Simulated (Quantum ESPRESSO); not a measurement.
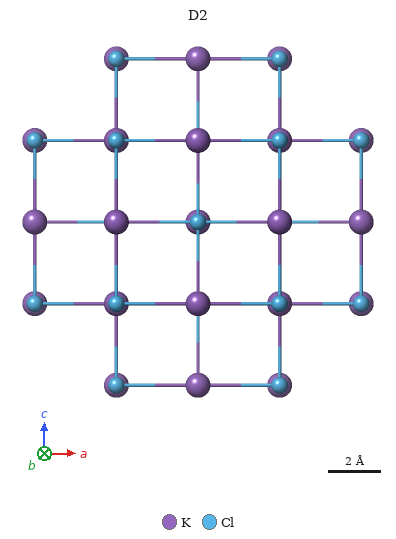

Solid KCl (set up in Fm-3m), relaxed (cell and atoms) with several dispersion corrections. The picture shows the result with D2. The picture is a ball-and-stick view of the conventional cell (4 times the calculation's cell), seen along the b axis. Lengths and directions refer to the drawn axes.

Computed with Quantum ESPRESSO 7.5: PBE, PseudoDojo 0.4.1 SR PBE standard. Settings: plane-wave cutoff 1007 eV; k-point mesh 7 × 7 × 7; occupations fermi-dirac; smearing width 0.05 eV; no spin polarisation.

| dispersion correction | volume (Å³/atom) | a (Å) |
| --- | --- | --- |
| D3M(BJ) | ? | ? |
| D2 | 31.904 | 6.343 |
| D3 | 32.651 | 6.392 |
| D3(BJ) | 30.869 | 6.274 |
| none | 32.450 | 6.379 |

Question: One row is withheld. What does the calculation give there?

Answer: With D3M(BJ) the volume is the smallest of the series, below D3(BJ) (30.869). The calculation gives 26.605 Å³/atom (a = 5.971 Å). In order of volume: D3M(BJ) < D3(BJ) < D2 < none < D3; the spread is 22.7 %.

Whether another phase lies lower wasn't checked.

Run times: 5 timed runs behind this (inputs of 2 atoms) took 2 to 2.8 min of wall time each (median 2.4 min), on one thread of Arm Neoverse V1. Of these: PBE+D3(BJ) cell relaxation, 2 min; PBE+D2 cell relaxation, 2.4 min; PBE cell relaxation, 2.4 min; PBE+D3 cell relaxation, 2.8 min. This isn't a like-for-like benchmark. The hosts were shared, so the times are rough.
